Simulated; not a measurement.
A periodic structure is given below.

```
C
1.0
     2.45623    0.00000    0.00000
    -1.22811    2.12716    0.00000
     0.00000    0.00000   24.13396
C
4
Cartesian
  0.0000 0.0000 13.7677
  0.0000 0.0000 10.3663
  0.0000 1.4181 10.3661
  1.2281 0.7091 13.7678
```

Question: Interpret the file: composition, symmetry and coordination.

Answer: The element is carbon. The cell holds four atoms. C is linked to three C in a trigonal planar arrangement at 1.42 Å. The contacts within bonding distance build C layers parallel to (001).

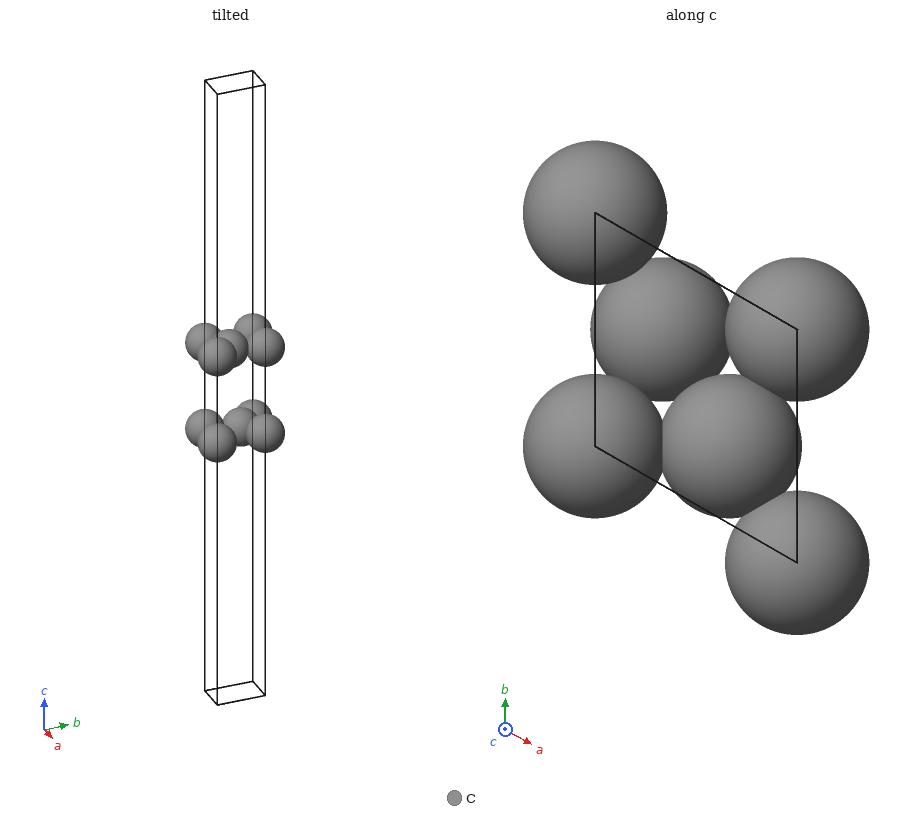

Crystal structure, space-filling style, seen slightly off an axis and along the c axis. The wireframe shows the simulation cell. Colours: carbon grey.

The structure was taken from a structure based on an entry of the Materials Project. Earlier steps of the study may have refined or changed the cell and positions. It went into a calculation with the program.

The PBE+D3(BJ) single point behind this (4 atoms in its input) took 2.4 s of wall time on 4 threads of Arm Neoverse V1, with a peak memory of 0.4 GiB. The host was shared with other jobs. The program was a development build.
